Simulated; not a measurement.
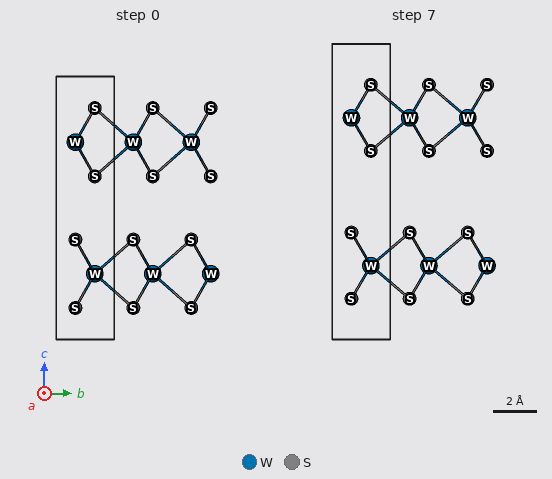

The structure of a crystal of WS₂ (set up in P6_3/mmc) (coarse preliminary run) before (left) and after (right) a relaxation, at one scale.

A ball-and-stick model of the cell of the calculation, repeated 1 × 3 × 1 with one cell outlined, seen along the a axis.

The calculation used DFT PBE, scalar-relativistic, plane waves, PAW.

Input
```yaml
crystal:
  lattice:
    - [3.1799996605, 0.0, 0.0]
    - [-1.5899998303, 2.75396049, 0.0]
    - [0.0, 0.0, 12.5]
  atoms:
    - { symbol: W, position: [0.3333333333, 0.6666666667, 0.25] }
    - { symbol: W, position: [0.6666666667, 0.3333333333, 0.75] }
    - { symbol: S, position: [0.3333333333, 0.6666666667, 0.62] }
    - { symbol: S, position: [0.6666666667, 0.3333333333, 0.12] }
    - { symbol: S, position: [0.3333333333, 0.6666666667, 0.88] }
    - { symbol: S, position: [0.6666666667, 0.3333333333, 0.38] }
basis:
  ecutwfc: 420
kpoints:
  mp_grid: { grid: [6, 6, 2] }
hamiltonian:
  xc: pbe
scf:
  occupations: { method: gaussian, width: 0.1 }
output:
  forces: true
  stress: true
  eigenvalues: true
relax:
  adjacent_minimum: "off"
  f_tol: 0.05
  max_steps: 80
  cell: { stress_tol: 0.5 }
```

Launched with:
```bash
dft run input.yaml --threads 2 --pin off --max-ram 5120MiB --backend cpu --events-out ev --progress --plain --runs-dir out
```

### Summarise the run.

The largest moves relative to the cell, 0.25 Å, are those of S3, S4, S5 and S6. S6 goes along −c. W stays in place. The volume changes by +12.9 %, with a = b 3.180 → 3.188 Å (+0.3 %), c 12.500 → 14.044 Å (+12.4 %). Near-neighbour distances that change, for instance: W1–S4 2.452 → 2.420 Å, W1–W1 3.180 → 3.188 Å. Among the angles between lasting bonds that change: S3–W2–S5 83.0° → 81.0°. The space group stays P6_3/mmc (No. 194). The energy falls by 32.9 meV per atom in 5 accepted moves (7 points after the start). The largest force component goes from 1.1 to 0.0031 eV/Å. The pressure goes from −3.68 to 0.05 GPa. The line search rejected the trial step at point 1 of the run, counted from 0. At 1 point the geometry stayed and the basis and grid were re-selected for the new cell (energy shift of 0.8 meV per atom at most each time). Cost: 6.8 s on 2 threads of Intel(R) Xeon(R) 6975P-C (Granite Rapids) (shared host), peak memory 0.49 GiB.

Limits of the set-up: without a dispersion correction the spacing of layers or molecules that only dispersion holds together is unreliable.
